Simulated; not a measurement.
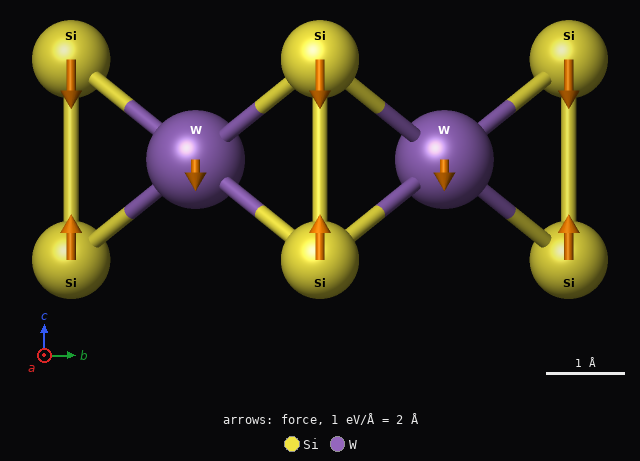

Starting geometry of a slab of composition Si2W (cut from the I4/mmm phase) with the computed forces as orange arrows. Style: ball-and-stick. Shown: the atoms within 4.2 Å of the atom that moves most (axes of the 2 × 2 repeat of the cell, outlined in the plane, without the vacuum), along the a axis.

Case: (0 0 1) slab, atoms relaxed. The slab is the (0 0 1) face of Si2W.

Theory: DFT PBE, scalar-relativistic, plane waves, PAW. Settings: plane-wave cutoff 420 eV; k-point mesh 11 × 11 × 1; occupations gaussian; smearing width 0.1 eV; no spin polarisation; dipole correction; atoms relaxed in a fixed cell; force threshold 0.02 eV/Å; at most 60 steps.

What follows when this structure is relaxed?

It isn't relaxed: the largest force vector, on Si atoms, is 0.40 eV/Å. The final displacements follow the starting forces only in part (cosine between the two patterns 0.67). The largest moves relative to the structure's centre, 0.066 Å, are those of Si atoms. Largest moves by element: Si 0.066 Å, W 0.028 Å. The cell stays as it was. Some distances before and after: Si–Si 2.603 → 2.545 Å, Si–W 2.628 → 2.610 Å. The energy falls by 32.0 meV per cell of the calculation in 3 geometry steps. Largest force component: 0.4 eV/Å at the start, 0.0096 eV/Å at the end. The run took 25 s on 4 threads of Arm Neoverse V2, on a shared host, peak memory 0.7 GiB.
